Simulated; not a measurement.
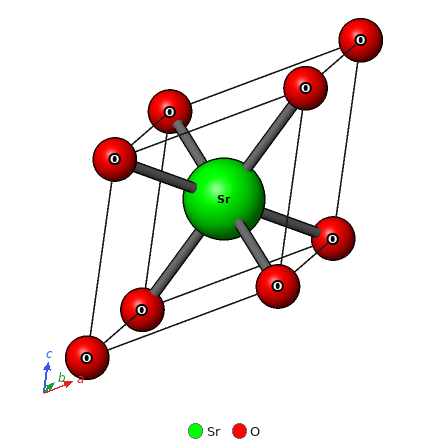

System: SrO, space group Fm-3m (No. 225). The picture shows the cell.

The given structure:
```
CELL_PARAMETERS angstrom
0.00000 2.56630 2.56630
2.56630 0.00000 2.56630
2.56630 2.56630 0.00000
ATOMIC_POSITIONS crystal
Sr 0.50000 0.50000 0.50000
O 0.00000 0.00000 0.00000
```

Computed with an electronic-structure code: all-electron LAPW DFT, no spin polarisation; elastic constants in Voigt order on the axes of the given cell. Level: PBE.

| setting | value |
| --- | --- |
| k mesh | 7×7×7 |
| occupations | Fermi–Dirac |
| smearing width | 0.05 eV |
| potentials | all electron LAPW, scalar relativistic |
| wave cutoff | 229.6 eV |
| density cutoff | 918.4 eV |
| program settings | basis error eV/atom 0.001 |

What does the calculation give for the sound velocities against the direction of travel in the xz plane, from the elastic constants and the density?

Along x the longitudinal wave runs at 6.15 km/s and the transverse ones at 3.26 and 3.26 km/s, the same along y and z; along x + y they run at 5.89, 3.71 and 3.26 km/s (density 5.09 g/cm³). Over all directions E runs from 138 to 170 GPa, a ratio of 1.23. E is 170 GPa along x, y and z alike, and 138 GPa along the body diagonal x + y + z. The Hill averages are K = 99 GPa and G = 60 GPa; K/G = 1.65.

Stiffness matrix C (GPa), Voigt order:
|  | xx | yy | zz | yz | xz | xy |
| --- | --- | --- | --- | --- | --- | --- |
| xx | 192.4 | 52.6 | 52.6 | 0.0 | 0.0 | 0.0 |
| yy | 52.6 | 192.4 | 52.6 | 0.0 | 0.0 | 0.0 |
| zz | 52.6 | 52.6 | 192.4 | 0.0 | 0.0 | 0.0 |
| yz | 0.0 | 0.0 | 0.0 | 54.2 | 0.0 | 0.0 |
| xz | 0.0 | 0.0 | 0.0 | 0.0 | 54.2 | 0.0 |
| xy | 0.0 | 0.0 | 0.0 | 0.0 | 0.0 | 54.2 |

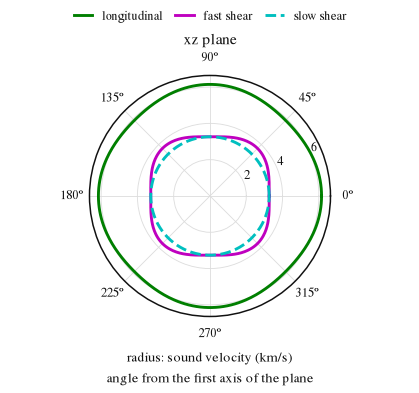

Note: cell stressed by over 3 GPa.

Cost: the PBE elastic-constant run behind this (2 atoms in its input) took 26 s of wall time on one thread of Arm Neoverse V2, with a peak memory of 0.32 GiB. Launch command: `dft run input.yaml --threads 1 --pin off --max-ram 3072MiB --backend cpu --events-out ev --progress --plain --runs-dir out`. The host was shared, and the program was a development build.
